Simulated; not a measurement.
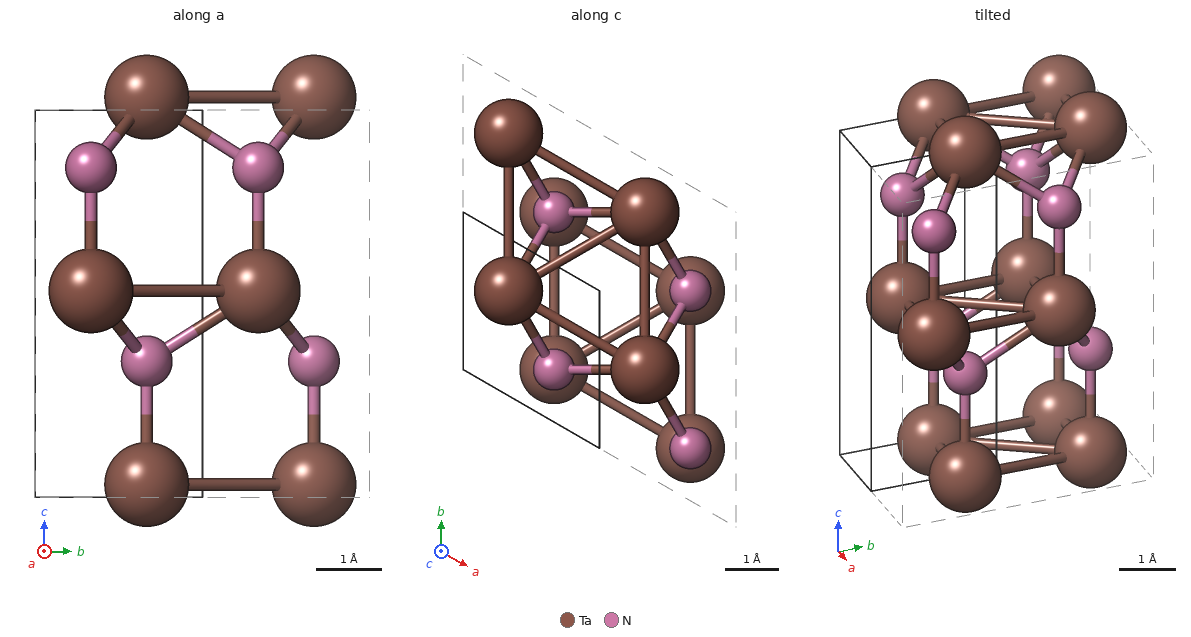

Figure: ball-and-stick view along the a axis, along the c axis and slightly off an axis. The solid frame is a single conventional unit cell within a 2×2×1 block.

Give a description of the structure.

The solid is TaN. The lattice is primitive hexagonal and the space group P6_3mc (No. 186). Content of the cell: 2 Ta, 2 N (Z = 2). About every Ta there are six Ta and four N (about 3.0 Å to Ta, 1.9 to 2.1 Å to N). The N atoms are each bonded to four Ta at about 1.9 to 2.1 Å. Some metal-metal contacts may not be counted. The bonds build a three-dimensional framework.

The cell started as a structure based on an entry of the Crystallography Open Database. It was relaxed at fixed volume with DFT r2SCAN, scalar-relativistic, plane waves, PAW.

At this level of theory the cell isn't at rest (compressed, at 29 GPa), so its distances can differ from those at equilibrium, the more so the softer the solid.

The r2SCAN fixed-volume relaxation behind this (4 atoms in its input) took 82 s on one thread of Intel Xeon 6975P-C (Granite Rapids), with a peak memory of 0.69 GiB. The host was shared with other jobs. The program was a development build.
